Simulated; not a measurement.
# FeCo: geometry relaxation (part 1 of 2)

System: FeCo (Pm-3m, 2 atoms in the cell).
Method: DFT PBE, scalar-relativistic, plane waves, PAW, PAW set soft_1, spin-polarised.

The structure derives from an entry of the Crystallography Open Database. Figures and captions count atoms from 1; the log counts them from 0 in places.

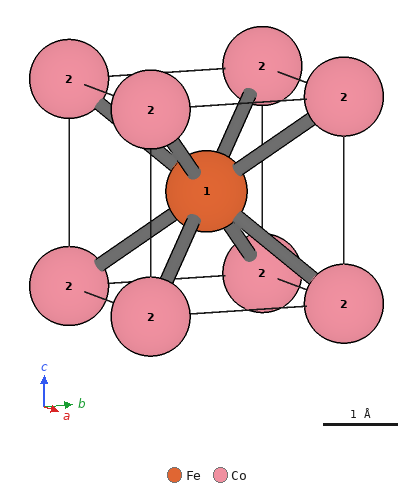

**Figure 1.** The starting structure (ball-and-stick view of the cell of the calculation, seen slightly off an axis; atoms are numbered from 1 in the order of the input). An atom can appear more than once, as a periodic image. Near neighbours in the periodic cell (some may lie outside the picture): Fe has 8 Co at 2.47 Å; Co has 8 Fe at 2.47 Å.

## Key numbers

```json
{"quantity": "outcome", "value": "converged"}
{"quantity": "space group (tolerance 0.01 Å)", "value": "Pm-3m (221)"}
{"quantity": "electrons treated", "value": "33"}
{"quantity": "free energy", "value": "−9606.7883 eV"}
{"quantity": "Fermi energy", "value": "18.320 eV"}
{"quantity": "gap on the k-point mesh", "value": "none (metallic)"}
{"quantity": "net moment of the cell", "value": "4.54 μB"}
{"quantity": "integrated absolute moment", "value": "4.80 μB"}
{"quantity": "pressure", "value": "0.02 GPa"}
{"quantity": "final volume", "value": "23.01 Å³"}
{"quantity": "largest force (length of the vector) at the end", "value": "under 0.001 eV/Å"}
{"quantity": "final cell", "value": "a = 2.844 Å, b = 2.844 Å, c = 2.844 Å, α = 90.00°, β = 90.00°, γ = 90.00°"}
{"quantity": "hardware", "value": "2 threads of Arm Neoverse V1, 24 GiB of memory available, shared host"}
{"quantity": "wall time", "value": "35 s (CPU time 68 s)"}
{"quantity": "peak memory", "value": "0.44 GiB"}
```

The electronic state found may not be the lowest one.

## Input file
```yaml
crystal:
  lattice:
    - [2.857, 0.0, 0.0]
    - [0.0, 2.857, 0.0]
    - [0.0, 0.0, 2.857]
  atoms:
    - { symbol: Fe, position: [0.5, 0.5, 0.5], spin: 3.19 }
    - { symbol: Co, position: [0.0, 0.0, 0.0], spin: 2.08 }
basis:
  ecutwfc: 520.0
kpoints:
  mp_grid: { grid: [14, 14, 14] }
hamiltonian:
  xc: pbe
  pseudopotentials: { kind: paw, paw: { folder: soft_1 } }
scf:
  occupations: { method: gaussian, width: 0.1 }
output:
  forces: true
  stress: true
  eigenvalues: true
  populations: true
  write_density: true
  write_potential: true
  elf: true
  volumetric_format: npy
magnetization:
  spin_polarized: true
relax:
  adjacent_minimum: "off"
  f_tol: 0.005
  max_steps: 80
  cell: { stress_tol: 0.05 }
```

Command:
```bash
dft run input.yaml --threads 2 --pin off --max-ram 4096MiB --backend cpu --events-out ev --progress --plain --runs-dir out
```

## Log
```
Engine: dft, aarch64-unknown-linux-gnu
Pseudopotentials: kind: paw
Pseudopotential: Fe, paw, valence charge 16, recommended cutoff 420 eV (normal), [file]
Pseudopotential: Co, paw, valence charge 17, recommended cutoff 420 eV (normal), [file]
Functional definition: PBE
  parameter kappa = 0.804
  parameter beta = 0.06672455060314922
  exchange = pbe_x(kappa = kappa, mu = beta*pi^2/3)
  correlation = pbe_c(beta = beta)
Crystal: 2 atoms, lattice volume = 23.320 Å³
Basis set: ecut = 520 eV, 619 PW (Γ), exchange–correlation on 48×48×48 points (8 copies of the dense FFT grid, shifted against one another)
Bands: 24, of which v1, the nominal top of the filled ones, is band 17 counted from 1 (16 counted from 0)
Symmetry: 48 space group operations
Space group: Pm-3m (ITA 221), of the structure as read, at distance tolerance 2.9e-5 Å
Magnetic group: BNS 221.92 (UNI 1594), of the structure as read, at distance tolerance 2.9e-5 Å
k-points: 120 of 2744
Non-local potential: Fe, projectors of the file, l = 0: 3, l = 1: 2, l = 2: 3, l = 3: 1
Non-local potential: Co, projectors of the file, l = 0: 3, l = 1: 2, l = 2: 3, l = 3: 1
PAW form: soft (Blöchl's): semilocal exchange-correlation on the pseudo side does not see the compensation charge
PAW one-centre angular grid: Fe, 590 points (default); XC on 64 Gauss nodes
PAW one-centre angular grid: Co, 590 points (default); XC on 64 Gauss nodes
Initial density: superposition of atomic densities (chi_scale 0.1, normalization cell)
Starting moments: Σ|m| = 5.27 μB on 2 of 2 sites
Initial wavefunctions: pseudopotential atomic-orbital guess
Functional: x = pbe(κ = 0.804, μ = 0.2195149727645171), c = pbe(β = 0.06672455060314922)
SCF iter   1: F=—  HF=-9606.339988 eV  |F-HF|=—  |Δ(HF+E_count)|=         —  Δρ=7.28e-2 (↑3.44e-2 ↓7.28e-2)  dr2=1.71e0  dr2_m=1.46e-1  M=4.850 μB ∫|m|=4.949 μB  β_m=0.30  ethr=3.10e-3  ⟨swp⟩=5.4  Hψ=21916  notcnv=0
Mixer restart at iter 1: flushing history
preconditioner: auto → none  [metal: Δε(μ)=0.039 eV  Ē_g=9.843 eV  σ=0.100 eV  W_gap=0.22  n_scr=6 (ndim 8)  ℏωp=31.7 eV  f_vac=0.000  D(μ)=0.69/eV (n_scr^D=6)  sad-step TF]
SCF iter   2: F=—  HF=-9605.763264 eV  |F-HF|=—  |Δ(HF+E_count)|=   5.77e-1  Δρ=3.40e-2 (↑2.01e-2 ↓3.40e-2)  dr2=2.18e-1  dr2_m=9.40e-2  M=4.820 μB ∫|m|=4.959 μB  β_m=0.37  ethr=3.10e-3  ⟨swp⟩=2.6  Hψ=10173  notcnv=0  defer=454
SCF iter   3: F=—  HF=-9606.253835 eV  |F-HF|=—  |Δ(HF+E_count)|=         —  Δρ=1.56e-2 (↑1.48e-2 ↓1.56e-2)  dr2=6.44e-2  dr2_m=2.52e-2  M=4.709 μB ∫|m|=4.891 μB  β_m=0.37  ethr=6.60e-4  ⟨swp⟩=2.6  Hψ=9072  notcnv=0  defer=456
Mixer restart at iter 3: flushing history
SCF iter   4: F=—  HF=-9606.495256 eV  |F-HF|=—  |Δ(HF+E_count)|=   2.41e-1  Δρ=2.03e-2 (↑1.39e-2 ↓2.03e-2)  dr2=1.46e-1  dr2_m=1.19e-2  M=4.655 μB ∫|m|=4.859 μB  β_m=0.34  ethr=1.95e-4  ⟨swp⟩=2.6  Hψ=11393  notcnv=0  defer=447
SCF iter   5: F=—  HF=-9606.585031 eV  |F-HF|=—  |Δ(HF+E_count)|=   8.98e-2  Δρ=8.03e-3 (↑6.91e-3 ↓8.03e-3)  dr2=1.19e-2  dr2_m=6.56e-3  M=4.633 μB ∫|m|=4.852 μB  β_m=0.34  ethr=1.95e-4  ⟨swp⟩=2.2  Hψ=9637  notcnv=0  defer=448
SCF iter   6: F=—  HF=-9606.736765 eV  |F-HF|=—  |Δ(HF+E_count)|=   1.52e-1  Δρ=5.97e-3 (↑3.47e-3 ↓5.97e-3)  dr2=7.23e-3  dr2_m=2.11e-3  M=4.581 μB ∫|m|=4.828 μB  β_m=0.66  ethr=3.60e-5  ⟨swp⟩=2.1  Hψ=10775  notcnv=0  defer=452
SCF iter   7: F=—  HF=-9606.788581 eV  |F-HF|=—  |Δ(HF+E_count)|=   5.18e-2  Δρ=3.67e-3 (↑3.67e-3 ↓3.60e-3)  dr2=7.28e-3  dr2_m=7.40e-5  M=4.551 μB ∫|m|=4.820 μB  β_m=0.46  ethr=2.19e-5  ⟨swp⟩=2.0  Hψ=11200  notcnv=0  defer=451
SCF iter   8: F=—  HF=-9606.785887 eV  |F-HF|=—  |Δ(HF+E_count)|=   2.69e-3  Δρ=8.76e-4 (↑5.89e-4 ↓8.76e-4)  dr2=2.64e-4  dr2_m=1.29e-5  M=4.549 μB ∫|m|=4.820 μB  β_m=0.50  ethr=2.19e-5  ⟨swp⟩=2.2  Hψ=8504  notcnv=0  defer=451
SCF iter   9: F=—  HF=-9606.785828 eV  |F-HF|=—  |Δ(HF+E_count)|=   5.83e-5  Δρ=1.68e-4 (↑1.37e-4 ↓1.68e-4)  dr2=8.52e-6  dr2_m=2.50e-6  M=4.548 μB ∫|m|=4.820 μB  β_m=0.75  ethr=8.01e-7  ⟨swp⟩=2.3  Hψ=8265  notcnv=0  defer=451
SCF iter  10: F=—  HF=-9606.785859 eV  |F-HF|=—  |Δ(HF+E_count)|=   3.10e-5  Δρ=8.25e-5 (↑8.25e-5 ↓4.55e-5)  dr2=2.20e-6  dr2_m=1.42e-7  M=4.547 μB ∫|m|=4.820 μB  β_m=0.77  ethr=2.58e-8  ⟨swp⟩=2.0  Hψ=7660  notcnv=0  defer=451
SCF iter  11: F=—  HF=-9606.785861 eV  |F-HF|=—  |Δ(HF+E_count)|=   1.83e-6  Δρ=3.36e-5 (↑1.42e-5 ↓3.36e-5)  dr2=4.75e-7  dr2_m=3.75e-8  M=4.547 μB ∫|m|=4.821 μB  β_m=0.80  ethr=6.68e-9  ⟨swp⟩=2.1  Hψ=7922  notcnv=0  defer=451
SCF iter  12: F=—  HF=-9606.785861 eV  |F-HF|=—  |Δ(HF+E_count)|=   7.52e-8  Δρ=1.73e-5 (↑2.16e-6 ↓1.73e-5)  dr2=8.91e-8  dr2_m=1.27e-8  M=4.547 μB ∫|m|=4.821 μB  β_m=0.90  ethr=1.44e-9  ⟨swp⟩=1.5  Hψ=6592  notcnv=0  defer=451
SCF iter  13: F=—  HF=-9606.785861 eV  |F-HF|=—  |Δ(HF+E_count)|=   1.02e-8  Δρ=7.31e-6 (↑1.39e-6 ↓7.31e-6)  dr2=1.54e-8  dr2_m=2.16e-9  M=4.547 μB ∫|m|=4.821 μB  β_m=0.85  ethr=2.70e-10  ⟨swp⟩=1.4  Hψ=6200  notcnv=0  defer=451
SCF iter  14: F=-9606.785861 eV  HF=-9606.785861 eV  |F-HF|=4.91e-9  |Δ(HF+E_count)|=   1.09e-9  Δρ=4.20e-6 (↑7.49e-7 ↓4.20e-6)  dr2=5.41e-9  dr2_m=6.52e-10  M=4.547 μB ∫|m|=4.821 μB  ethr=4.67e-11  ⟨swp⟩=9.2  Hψ=32698  notcnv=0
SCF 1 converged in 14 iterations: F = -9606.785861 eV  dr2 = 5.41e-9
  greatest PAW one-centre occupation: 1.001 electrons in one spin orbital (limit 2), on the Co atom at site 1 (counted from 0), in its partial waves of l = 1
relax step   1: F+E_penalty+E_count = -9606.78586119 eV  Δ(F+E_penalty+E_count) = +0.000e0 eV  max|allowed force component| = 3.261e-29 eV/Å  Δτ_max = 0.0000 Å  P = -2.537 GPa  Ω = 23.320 Å³  (14 SCF iters, dr2 threshold 1.00e-7 eV, accepted)
Crystal: 2 atoms, lattice volume = 23.124 Å³
Initial density: handed on by an earlier stage of this run
Starting moments: Σ|m| = 5.27 μB on 2 of 2 sites; this step starts from the density that it was given
Initial wavefunctions: those handed on with the density
iter 1 solved again at ethr=2.40e-6 eV; its pass at ethr=3.10e-3 eV (dr2=7.91e-4 eV) is discarded
SCF iter   1: F=—  HF=-9606.788139 eV  |F-HF|=—  |Δ(HF+E_count)|=         —  Δρ=1.61e-3 (↑1.61e-3 ↓9.23e-4)  dr2=8.93e-4  dr2_m=7.77e-5  M=4.544 μB ∫|m|=4.810 μB  β_m=0.65  ethr=2.40e-6  ⟨swp⟩=2.1  Hψ=27559  notcnv=0
preconditioner: auto → none  [metal: Δε(μ)=0.014 eV  Ē_g=10.210 eV  σ=0.100 eV  W_gap=0.08  n_scr=0 (ndim 8)  ℏωp=31.8 eV  f_vac=0.000  D(μ)=1.34/eV (n_scr^D=18)]
SCF iter   2: F=—  HF=-9606.788135 eV  |F-HF|=—  |Δ(HF+E_count)|=   4.34e-6  Δρ=1.57e-3 (↑1.57e-3 ↓1.32e-3)  dr2=1.08e-3  dr2_m=8.12e-6  M=4.544 μB ∫|m|=4.812 μB  β_m=0.29  ethr=2.40e-6  ⟨swp⟩=2.0  Hψ=10105  notcnv=0
SCF iter   3: F=—  HF=-9606.787818 eV  |F-HF|=—  |Δ(HF+E_count)|=   3.17e-4  Δρ=3.29e-4 (↑1.95e-4 ↓3.29e-4)  dr2=1.29e-5  dr2_m=7.38e-6  M=4.544 μB ∫|m|=4.811 μB  β_m=0.55  ethr=2.40e-6  ⟨swp⟩=2.4  Hψ=8593  notcnv=0
SCF iter   4: F=—  HF=-9606.787986 eV  |F-HF|=—  |Δ(HF+E_count)|=   1.69e-4  Δρ=2.33e-4 (↑2.33e-4 ↓2.21e-4)  dr2=1.98e-5  dr2_m=3.57e-6  M=4.542 μB ∫|m|=4.810 μB  β_m=0.54  ethr=3.91e-8  ⟨swp⟩=2.0  Hψ=9548  notcnv=0
SCF iter   5: F=—  HF=-9606.788023 eV  |F-HF|=—  |Δ(HF+E_count)|=   3.62e-5  Δρ=1.59e-4 (↑5.03e-5 ↓1.59e-4)  dr2=7.00e-6  dr2_m=9.98e-7  M=4.542 μB ∫|m|=4.810 μB  β_m=0.77  ethr=3.91e-8  ⟨swp⟩=2.0  Hψ=9158  notcnv=0
SCF iter   6: F=—  HF=-9606.788065 eV  |F-HF|=—  |Δ(HF+E_count)|=   4.24e-5  Δρ=3.92e-5 (↑1.19e-5 ↓3.92e-5)  dr2=3.54e-7  dr2_m=5.77e-8  M=4.541 μB ∫|m|=4.809 μB  β_m=0.80  ethr=2.12e-8  ⟨swp⟩=2.0  Hψ=8910  notcnv=0
SCF iter   7: F=—  HF=-9606.788066 eV  |F-HF|=—  |Δ(HF+E_count)|=   1.03e-6  Δρ=1.68e-5 (↑1.68e-5 ↓1.30e-5)  dr2=1.11e-7  dr2_m=5.08e-9  M=4.541 μB ∫|m|=4.809 μB  β_m=0.90  ethr=1.07e-9  ⟨swp⟩=2.0  Hψ=9787  notcnv=0
SCF iter   8: F=—  HF=-9606.788066 eV  |F-HF|=—  |Δ(HF+E_count)|=   8.70e-8  Δρ=7.32e-6 (↑7.32e-6 ↓6.54e-6)  dr2=2.60e-8  dr2_m=1.24e-9  M=4.541 μB ∫|m|=4.809 μB  β_m=0.95  ethr=3.36e-10  ⟨swp⟩=2.1  Hψ=7555  notcnv=0
SCF iter   9: F=-9606.788066 eV  HF=-9606.788066 eV  |F-HF|=1.33e-7  |Δ(HF+E_count)|=   2.85e-8  Δρ=2.32e-5 (↑5.59e-6 ↓2.32e-5)  dr2=1.53e-7  dr2_m=1.94e-8  M=4.541 μB ∫|m|=4.809 μB  ethr=7.86e-11  ⟨swp⟩=5.0  Hψ=29121  notcnv=0
SCF 2 converged in 9 iterations: F = -9606.788066 eV  dr2 = 1.53e-7
relax step   2: F+E_penalty+E_count = -9606.78806594 eV  Δ(F+E_penalty+E_count) = -2.205e-3 eV  max|allowed force component| = 4.404e-30 eV/Å  Δτ_max = 0.0000 Å  P = -0.921 GPa  Ω = 23.124 Å³  energy of the carried Pulay correction = +7.981e-5 eV  (9 SCF iters, dr2 threshold 2.00e-7 eV, accepted)
Crystal: 2 atoms, lattice volume = 23.014 Å³
iter 1 solved again at ethr=7.91e-7 eV; its pass at ethr=3.10e-3 eV (dr2=2.61e-4 eV) is discarded
SCF iter   1: F=—  HF=-9606.788441 eV  |F-HF|=—  |Δ(HF+E_count)|=         —  Δρ=9.13e-4 (↑9.13e-4 ↓5.40e-4)  dr2=2.93e-4  dr2_m=2.45e-5  M=4.539 μB ∫|m|=4.803 μB  β_m=0.65  ethr=7.91e-7  ⟨swp⟩=2.1  Hψ=27285  notcnv=0
preconditioner: auto → none  [metal: Δε(μ)=0.009 eV  Ē_g=10.249 eV  σ=0.100 eV  W_gap=0.05  n_scr=0 (ndim 8)  ℏωp=31.9 eV  f_vac=0.000  D(μ)=1.34/eV (n_scr^D=18)]
SCF iter   2: F=—  HF=-9606.788444 eV  |F-HF|=—  |Δ(HF+E_count)|=   2.59e-6  Δρ=9.03e-4 (↑9.03e-4 ↓7.53e-4)  dr2=3.53e-4  dr2_m=2.73e-6  M=4.539 μB ∫|m|=4.804 μB  β_m=0.29  ethr=7.91e-7  ⟨swp⟩=2.0  Hψ=9573  notcnv=0
SCF iter   3: F=—  HF=-9606.788338 eV  |F-HF|=—  |Δ(HF+E_count)|=   1.05e-4  Δρ=1.88e-4 (↑1.12e-4 ↓1.88e-4)  dr2=4.63e-6  dr2_m=2.36e-6  M=4.539 μB ∫|m|=4.804 μB  β_m=0.54  ethr=7.91e-7  ⟨swp⟩=2.4  Hψ=8620  notcnv=0
SCF iter   4: F=—  HF=-9606.788391 eV  |F-HF|=—  |Δ(HF+E_count)|=   5.29e-5  Δρ=1.75e-4 (↑1.75e-4 ↓1.38e-4)  dr2=1.01e-5  dr2_m=1.58e-6  M=4.539 μB ∫|m|=4.803 μB  β_m=0.54  ethr=1.40e-8  ⟨swp⟩=2.0  Hψ=9546  notcnv=0
SCF iter   5: F=—  HF=-9606.788404 eV  |F-HF|=—  |Δ(HF+E_count)|=   1.31e-5  Δρ=9.60e-5 (↑4.05e-5 ↓9.60e-5)  dr2=2.44e-6  dr2_m=3.98e-7  M=4.538 μB ∫|m|=4.803 μB  β_m=0.77  ethr=1.40e-8  ⟨swp⟩=2.0  Hψ=9230  notcnv=0
SCF iter   6: F=—  HF=-9606.788419 eV  |F-HF|=—  |Δ(HF+E_count)|=   1.43e-5  Δρ=4.07e-5 (↑1.92e-5 ↓4.07e-5)  dr2=5.33e-7  dr2_m=3.24e-8  M=4.538 μB ∫|m|=4.803 μB  β_m=0.84  ethr=7.40e-9  ⟨swp⟩=2.1  Hψ=8112  notcnv=0
SCF iter   7: F=—  HF=-9606.788420 eV  |F-HF|=—  |Δ(HF+E_count)|=   1.61e-6  Δρ=7.63e-6 (↑6.96e-6 ↓7.63e-6)  dr2=3.20e-8  dr2_m=1.81e-9  M=4.538 μB ∫|m|=4.802 μB  β_m=0.88  ethr=1.61e-9  ⟨swp⟩=2.0  Hψ=9607  notcnv=0
SCF iter   8: F=—  HF=-9606.788420 eV  |F-HF|=—  |Δ(HF+E_count)|=   1.78e-8  Δρ=5.28e-6 (↑3.53e-6 ↓5.28e-6)  dr2=9.48e-9  dr2_m=1.05e-9  M=4.538 μB ∫|m|=4.802 μB  β_m=0.94  ethr=9.71e-11  ⟨swp⟩=2.0  Hψ=9115  notcnv=0
SCF iter   9: F=—  HF=-9606.788420 eV  |F-HF|=—  |Δ(HF+E_count)|=   1.03e-8  Δρ=3.75e-6 (↑1.53e-6 ↓3.75e-6)  dr2=4.39e-9  dr2_m=3.38e-10  M=4.538 μB ∫|m|=4.802 μB  β_m=0.97  ethr=2.87e-11  ⟨swp⟩=2.1  Hψ=7362  notcnv=0
SCF iter  10: F=-9606.788420 eV  HF=-9606.788420 eV  |F-HF|=9.62e-9  |Δ(HF+E_count)|=   6.31e-9  Δρ=5.35e-6 (↑1.86e-6 ↓5.35e-6)  dr2=1.04e-8  dr2_m=1.01e-9  M=4.538 μB ∫|m|=4.802 μB  ethr=1.33e-11  ⟨swp⟩=4.6  Hψ=29135  notcnv=0
SCF 3 converged in 10 iterations: F = -9606.788420 eV  dr2 = 1.04e-8
relax step   3: F+E_penalty+E_count = -9606.78842038 eV  Δ(F+E_penalty+E_count) = -3.544e-4 eV  max|allowed force component| = 4.733e-30 eV/Å  Δτ_max = 0.0000 Å  P = +0.028 GPa  Ω = 23.014 Å³  energy of the carried Pulay correction = +1.250e-4 eV  (10 SCF iters, dr2 threshold 2.00e-7 eV, accepted)
Initial wavefunctions: pseudopotential atomic-orbital guess (no wavefunctions were taken with the density)
iter 1 solved again at ethr=1.49e-9 eV; its pass at ethr=3.10e-3 eV (dr2=4.91e-7 eV) is discarded
```
